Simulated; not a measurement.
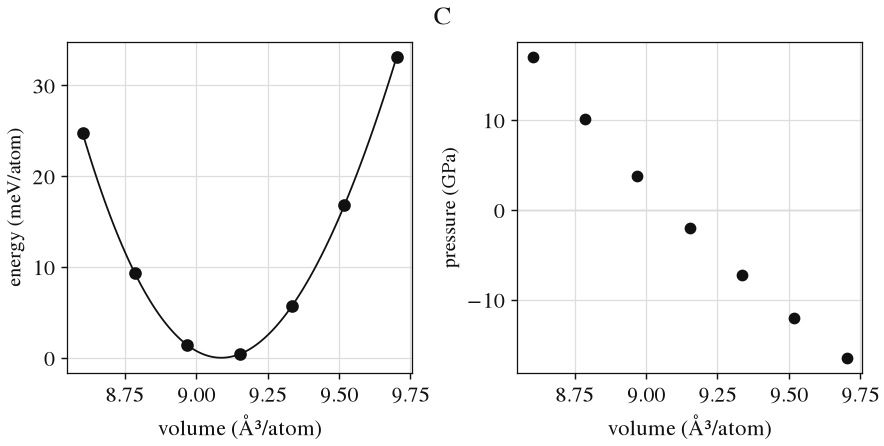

**Figure.** Energy and pressure against volume for C, space group C2/m (No. 12).

A third-order Birch–Murnaghan fit gives V0 = 9.09 Å³/atom, B0 = 282 GPa and B′ = 3.5. The energy is 24.70 meV/atom at volume 8.6036 Å³/atom and 33.10 meV/atom at 9.7019 Å³/atom; the lowest computed point is at volume 9.1527 Å³/atom (0.39 meV/atom). The pressure falls from 17.04 GPa at volume 8.6036 Å³/atom to −16.47 GPa at 9.7019 Å³/atom, and changes sign near 9.09 Å³/atom.

Calculation: plane-wave DFT, no spin polarisation; energies at scaled volumes of the given cell, shape and fractions fixed, counted from the fit's minimum, third-order Birch-Murnaghan fit. Level: PBE0.

k mesh 6×6×4; occupations Fermi–Dirac; smearing width 0.05 eV; potentials built-in PAW; wave cutoff 420 eV; density cutoff 1680 eV.

Cell as given: a = 2.456 Å, b = 2.456 Å, c = 3.765 Å, α = 108.50°, β = 108.50°, γ = 60.00°; 2 atoms.

Limits of the calculation: coarse k mesh; the atomic fractions, and in a volume scan the shape, are frozen while scaling, which makes layered, chain and framework solids too stiff.

The PBE0 equation of state behind this (2 atoms in its input) took 40 s on 2 threads of Arm Neoverse V1. The host was shared, so the time is rough. The program was a development build.
